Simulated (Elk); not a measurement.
Take the following structure.

```
Li Hg
1.0
     3.30133    0.00000    0.00000
     0.00000    3.30133    0.00000
     0.00000    0.00000    3.30133
Li Hg
1 1
Direct
  0.50000 0.50000 0.50000
  0.99300 0.99300 0.99300
```

Work out the structure from the coordinates.

Answer. Composition: LiHg. Strictly the space group is R3m (No. 160, within 0.01 Å). It is a distorted form of a primitive cubic structure, space group Pm-3m (No. 221) within 0.25 Å: caesium chloride (CsCl, B2) type. Cell content 1 Li, 1 Hg; Z = 1. Li sits among eight Hg in a cubic arrangement at 2.82 to 2.90 Å. The coordination shell of Hg holds eight Li in a cubic arrangement at 2.82 to 2.90 Å. The bonds build a three-dimensional framework.

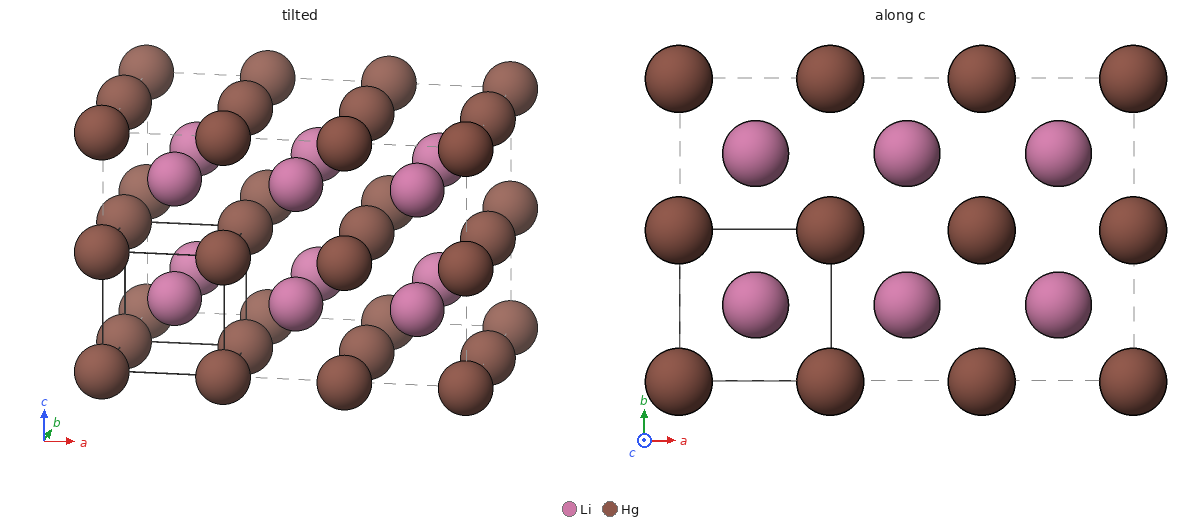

The crystal in a spheres-only representation, seen slightly off an axis and along the c axis. The structure is repeated 3×2×2 times; solid lines mark one unit cell. Colours: lithium pink, mercury brown.

The cell started as a structure listed in the Materials Project. The cell was then strained or its atoms displaced on purpose. A calculation with Elk used it as input.

Time and hardware: the Elk run behind this (2 atoms in its input) took 1.9 min of wall time on one thread (processor not recorded).
